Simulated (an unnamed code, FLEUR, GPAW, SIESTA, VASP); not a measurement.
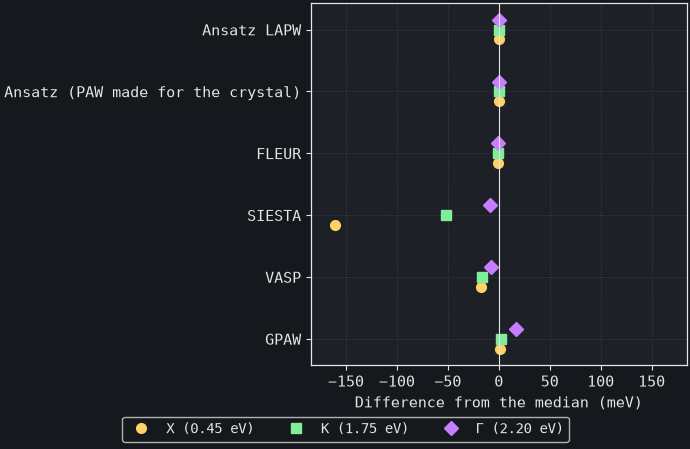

Lowest conduction level at each named k point, counted from the valence-band top at Γ, for rocksalt MgTe, space group Fm-3m (No. 225), 2 atoms in the primitive cell; cubic a = 5.945 Å. Six runs by five programs used PBE (no spin polarisation, no spin-orbit coupling) on the same cell and 8×8×8 k mesh. The plot shows each result less the median of the plane-wave and all-electron runs, which the legend gives.

How well do the programs agree?

The plane-wave and all-electron programs (GPAW, the unnamed code (PAW made for the crystal), unnamed-code LAPW, VASP and FLEUR) agree within 25 meV at these points; their potentials differ as well, also in the shells treated as valence. SIESTA departs by up to −160 meV (at X).

```csv
program,kind,valence electrons,X (eV),K (eV),Γ (eV)
GPAW,plane waves,16,0.453,1.748,2.213
VASP,plane waves,8,0.435,1.730,2.189
SIESTA,local basis,26,0.292,1.695,2.188
FLEUR,all-electron,–,0.452,1.746,2.196
unnamed code (PAW made for the crystal),all-electron,–,0.452,1.746,2.196
unnamed-code LAPW,all-electron,–,0.453,1.747,2.197
```

Settings. GPAW PAW data sets (gpaw-data 1.2.1), 800 eV cutoff, Fermi-Dirac smearing of 0.05 eV (GPAW 26.7.0). VASP PAW PBE potentials, release 64 (Te, Mg), 520 eV cutoff, Fermi-Dirac smearing of 0.05 eV (VASP 6.6.1). PseudoDojo 0.4 standard (PBE files), DZP (energy shift 0.002 Ry) basis, Fermi-Dirac smearing of 0.05 eV (SIESTA 5.4.2). all-electron, Fermi-Dirac smearing of 0.05 eV (FLEUR). PAW data sets made for the crystal, fixed occupations (unnamed code). all-electron LAPW, Fermi-Dirac smearing of 0.05 eV (unnamed code).

LDA, GGA and most meta-GGA functionals understate gaps. The usual form of MgTe is wurtzite or NiAs-type. Spin-orbit coupling is left out, which matters for Te. SIESTA: the basis of atomic orbitals isn't converged, which shifts gaps and empty levels.

Timing: 6 timed runs behind this (inputs of 2 atoms), on one thread of various AMD EPYC, Arm Neoverse and Intel Xeon processors. Of these: PBE single point in the unnamed code, 3.8 s on one thread. The times give a sense of scale. The hosts were shared, so the times are rough. The unnamed code was a development build.
